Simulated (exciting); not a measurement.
# CdS (Fm-3m) in exciting: single point with RPBE

Aim: the single point of CdS with RPBE.

Everything below comes from runs of exciting sodium. Logs are shortened: lines on timing, memory, paths and dates and some standing lists are left out, and cuts for length are marked.

## (1) Starting point

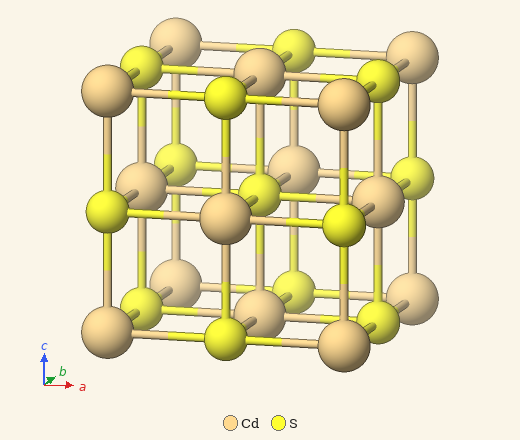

The structure, seen slightly off an axis (cadmium orange, sulfur yellow).

Measurements of this composition are mostly on another form, of space group No. 186.

## (2) Single point, RPBE, spin-orbit coupling, no magnetisation

Contents of input.xml:

```xml
<input>
  <title>CdS</title>
  <structure speciespath="./" tshift="false" cartesian="true">
    <crystal scale="1.88972612463">
      <basevect>0.000000000000 2.753244000000 2.753244000000</basevect>
      <basevect>2.753244000000 0.000000000000 2.753244000000</basevect>
      <basevect>2.753244000000 2.753244000000 0.000000000000</basevect>
    </crystal>
    <species speciesfile="Cd.xml" rmt="2.3">
      <atom coord="0.000000000000 0.000000000000 0.000000000000"/>
    </species>
    <species speciesfile="S.xml" rmt="1.9">
      <atom coord="5.202877114269 5.202877114269 5.202877114269"/>
    </species>
  </structure>
  <groundstate do="fromscratch" ngridk="8 8 8" rgkmax="7.5" gmaxvr="14" lmaxapw="9" lmaxmat="9" lmaxvr="8" stype="Methfessel-Paxton 1" swidth="0.00099958" nempty="20" ValenceRelativity="iora*" epsengy="1e-05" epspot="1e-05" maxscl="60" tforce="true" outputlevel="normal" vkloff="0.5 0.5 0.5">
    <libxc exchange="XC_GGA_X_RPBE" correlation="XC_GGA_C_PBE"/>
    <spin spinorb="true"/>
  </groundstate>
  <properties>
    <chargedensityplot>
      <plot3d>
        <box grid="20 20 20">
          <origin coord="0 0 0"/>
          <point coord="1 0 0"/>
          <point coord="0 1 0"/>
          <point coord="0 0 1"/>
        </box>
      </plot3d>
    </chargedensityplot>
    <elfplot>
      <plot3d>
        <box grid="20 20 20">
          <origin coord="0 0 0"/>
          <point coord="1 0 0"/>
          <point coord="0 1 0"/>
          <point coord="0 0 1"/>
        </box>
      </plot3d>
    </elfplot>
    <exccplot>
      <plot3d>
        <box grid="20 20 20">
          <origin coord="0 0 0"/>
          <point coord="1 0 0"/>
          <point coord="0 1 0"/>
          <point coord="0 0 1"/>
        </box>
      </plot3d>
    </exccplot>
  </properties>
</input>
```

Potentials or basis: all-electron LAPW+lo, shipped species files, valence relativity iora*.

On the command line:

```console
> OMP_NUM_THREADS=1 exciting_smp
```

INFO.OUT:

```text
================================================================================
EXCITING SODIUM started
[... 10 lines left out ...]

 Lattice vectors (cartesian) :
      0.0000000000      5.2028771143      5.2028771143
      5.2028771143      0.0000000000      5.2028771143
      5.2028771143      5.2028771143      0.0000000000

 Reciprocal lattice vectors (cartesian) :
     -0.6038183460      0.6038183460      0.6038183460
      0.6038183460     -0.6038183460      0.6038183460
      0.6038183460      0.6038183460     -0.6038183460

 Unit cell volume                           :     281.6830413355
 Brillouin zone volume                      :       0.8806004517

 Species :    1 (Cd)
     parameters loaded from                 :    Cd.xml
     name                                   :    cadmium
     nuclear charge                         :     -48.00000000
     electronic charge                      :      48.00000000
     atomic mass                            :  204912.71750000
     muffin-tin radius                      :       2.30000000
     # of radial points in muffin-tin       :     400

     atomic positions (cartesian) :
       1 :   0.00000000  0.00000000  0.00000000

 Species :    2 (S)
     parameters loaded from                 :    S.xml
     name                                   :    sulphur
     nuclear charge                         :     -16.00000000
     electronic charge                      :      16.00000000
     atomic mass                            :   58452.74216000
     muffin-tin radius                      :       1.90000000
     # of radial points in muffin-tin       :     300

     atomic positions (cartesian) :
       1 :   5.20287711  5.20287711  5.20287711

 Total number of atoms per unit cell        :       2

 Spin treatment                             :    spin-polarised
 Spin-orbit coupling is included
 Global magnetic field (cartesian) :        0.00000000   0.00000000   0.00000000
 non-collinear magnetisation

[... 26 lines left out ...]

 Number of empty states                     :      20
 Total number of valence states             :      66

 Maximum Hamiltonian size                   :     319
 Maximum number of plane-waves              :     303
 Total number of local-orbitals             :      16

 Exchange-correlation type                  :     100
     libxc; exchange: Hammer, Hansen, and Norskov; correlation: Perdew, Burke & Ernzerhof (see libxc for references)

 Smearing scheme                            :    Methfessel-Paxton order 1, Phys. Rev. B 40, 3616 (1989)
 Smearing width                             :       0.00099958

 Using multisecant Broyden potential mixing
[... 16 lines left out ...]
+ SCF iteration number :    1                                                  +
++++++++++++++++++++++++++++++++++++++++++++++++++++++++++++++++++++++++++++++++
 Total energy                               :     -5992.33560402
 _______________________________________________________________
 Fermi energy                               :         0.16328004
 Kinetic energy                             :      6272.02980953
 Coulomb energy                             :    -12083.46854151
 Exchange energy                            :      -177.69246781
 Correlation energy                         :        -3.20440423
 No external B-field energy in total energy
[... 587 lines left out ...]
 RMS change in effective potential (target) :  0.666566E-09  ( 0.100000E-04)
 Absolute change in total energy   (target) :  0.799432E-06  ( 0.100000E-04)
 Charge distance                   (target) :  0.155477E-08  ( 0.100000E-04)
 Abs. change in max-nonIBS-force   (target) :   0.00000      ( 0.500000E-04)

++++++++++++++++++++++++++++++++++++++++++++++++++++++++++++++++++++++++++++++++
| Convergency criteria checked for the last 2 iterations                       +
| Convergence targets achieved. Performing final SCF iteration                 +
++++++++++++++++++++++++++++++++++++++++++++++++++++++++++++++++++++++++++++++++
 Total energy                               :     -5995.69070651
 _______________________________________________________________
 Fermi energy                               :         0.18687697
 Kinetic energy                             :      6268.49829028
 Coulomb energy                             :    -12083.32129621
 Exchange energy                            :      -177.65818734
 Correlation energy                         :        -3.20951323
 No external B-field energy in total energy
[... 14 lines left out ...]
 Moments :
     interstitial                 :     0.00000000    -0.00000000     0.00000000
     moment in muffin-tin spheres :
         atom     1    Cd         :    -0.00000000    -0.00000000     0.00000000
         atom     2     S         :     0.00000000     0.00000000    -0.00000000
     total moment in muffin-tins  :    -0.00000000     0.00000000    -0.00000000
     total moment                 :    -0.00000000    -0.00000000    -0.00000000

++++++++++++++++++++++++++++++++++++++++++++++++++++++++++++++++++++++++++++++++
+ Self-consistent loop stopped                                                 +
++++++++++++++++++++++++++++++++++++++++++++++++++++++++++++++++++++++++++++++++
 STATE.OUT is written

--------------------------------------------------------------------------------
- Writing atomic positions and forces                                          -
--------------------------------------------------------------------------------

 Atomic positions (cartesian) :
 atom     1  Cd  :     0.00000000    0.00000000    0.00000000
 atom     2   S  :     5.20287711    5.20287711    5.20287711

 Total atomic forces including IBS (cartesian) :
 atom     1  Cd  :    -0.00000000   -0.00000000    0.00000000
 atom     2   S  :     0.00000000    0.00000000    0.00000000

 Atomic force components including IBS (cartesian) :
 atom     1  Cd  :     0.00000000   -0.00000000    0.00000000   HF force
                 :     0.00000000   -0.00000000    0.00000000   core correction
                 :    -0.00000000    0.00000000    0.00000000   IBS correction
 atom     2   S  :    -0.00000000    0.00000000   -0.00000000   HF force
                 :    -0.00000000    0.00000000   -0.00000000   core correction
                 :     0.00000000   -0.00000000   -0.00000000   IBS correction

********************************************************************************
* Groundstate module stopped                                                   *
********************************************************************************

--------------------------------------------------------------------------------
- CAUTION! Warnings have been written in file WARNING.OUT !                    -
--------------------------------------------------------------------------------
================================================================================
| EXCITING SODIUM stopped                                                      =
================================================================================
```

WARNINGS.OUT:

```text
Warning(init0):
  GGA inconsistent with non-collinear magnetism
 Inversion symmetry is present. Consider using input%groundstate%solver%type = "inversionsymmetry"
```

Wall time 4.8 min (1 thread of Arm Neoverse V2, shared host); peak memory 0.19 GiB.

What came out:

| Item | Value |
| --- | --- |
| Band gap on the k mesh | 0.60 eV, indirect (least direct gap 2.00 eV) |
| All electrons inside the program's atomic spheres | Cd 45.90; S 13.54 (radii Cd 2.3, S 1.9 bohr) |

Levels at points of the mesh, in eV from the valence-band top:
```tsv
k point	band 20	band 21	band 22	band 23	band 24	band 25	band 26	band 27	band 28	band 29
(0.06, 0.06, 0.06)	-1.11	-0.72	-0.72	-0.65	-0.65	1.35	1.35	8.84	8.84	9.25
```

Axes a, b and c in the maps are those of the conventional cell.

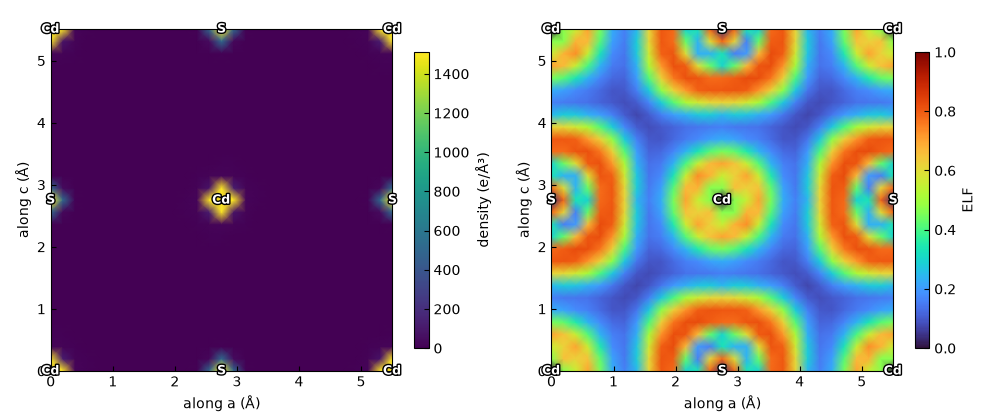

Density (left) and ELF (right) in the ac plane at y = 0.000 (fractional), which holds Cd and S. Only atoms in the plane are labelled; the density scale stops at 1511.31 e/Å³.

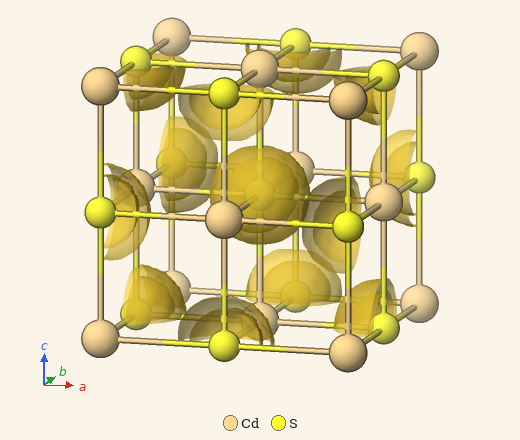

Surface of ELF = 0.77, just under the lower of the main maxima, in one cell; it is cut at the cell's faces.

ELF peaks at 0.83 in the shell around S, 0.9 Å from S.

Caveat: total energies with spin-orbit coupling aren't reliable in this program, so none is listed and the log's shouldn't be used.
